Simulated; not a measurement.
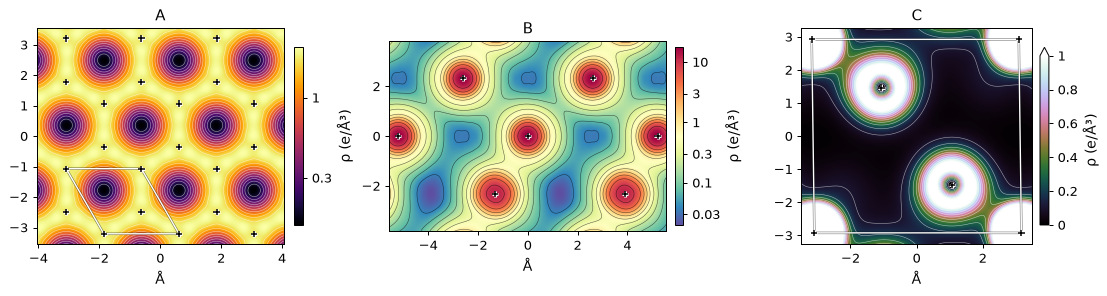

The valence electron density of 3 systems, each on a plane through atoms (crosses mark nuclei in the plane).

Level of theory: DFT, PBE, PAW with the program's default frozen-core files, scalar-relativistic.

System 1: C, the (001) plane of the conventional cell. Space group R-3m.

```
C
1.0
     2.46817    0.00000    0.00000
    -1.23409    2.13750    0.00000
     0.00000    0.00000   33.56113
C
12
Direct
  0.00000 0.00000 0.05000
  0.66667 0.33333 0.38333
  0.33333 0.66667 0.71667
  0.66667 0.33333 0.28333
  0.33333 0.66667 0.61667
  0.00000 0.00000 0.95000
  0.00000 0.00000 0.28300
  0.66667 0.33333 0.61633
  0.33333 0.66667 0.94967
  0.66667 0.33333 0.05033
  0.33333 0.66667 0.38367
  0.00000 0.00000 0.71700
```

System 2: Te2Pt, the (110) plane of the conventional cell. Space group P-3m1; not relaxed (largest force 0.9 eV/Å); computed pressure about 8 GPa in this cell.

```
Te Pt
1.0
     4.01800    0.00000    0.00000
    -2.00900    3.47969    0.00000
     0.00000    0.00000    5.21200
Te Pt
2 1
Cartesian
  0.0000 2.3198 1.3030
  2.0090 1.1599 3.9090
  0.0000 0.0000 0.0000
```

System 3: ZrS2, the (010) plane of the standardised cell. Space group P-1; changed on purpose from its base cell (equal xy, yz and zx shear strains of -1 %, PAW files); computed pressure about 3 GPa in this cell.

```
Zr S
1.0
     5.42928    3.11645   -0.04294
    -1.83072    3.15275   -0.00664
    -0.02925   -0.02925    5.85000
Zr S
2 4
Direct
  0.00000 0.00000 0.00000
  0.50000 0.50000 0.00000
  0.16667 0.50000 0.24920
  0.66667 0.00000 0.24920
  0.33333 0.00000 0.75080
  0.83333 0.50000 0.75080
```

Match each panel to its system.

Panel A is system 1, C: the plane holds C. C–C (1.43 Å): ρ is about 2 e/Å³ halfway. Panel B is system 2, Te2Pt: the plane holds Te and Pt. Te–Pt (2.66 Å): ρ is about 0.51 e/Å³ halfway. Panel C is system 3, ZrS2: the plane holds Zr and S. Zr–S (2.56 Å): ρ is about 0.44 e/Å³ halfway.

Time and hardware: 3 timed runs behind this (inputs of 3 to 4 atoms) took 19 to 37 s of wall time each, on one thread of Arm Neoverse V1 or Arm Neoverse V2. Launch command: `dft run input.yaml --threads 1 --pin off --max-ram 4096MiB --backend cpu --events-out ev --progress --plain --runs-dir out`. The hosts were shared with other jobs. The program was a development build.
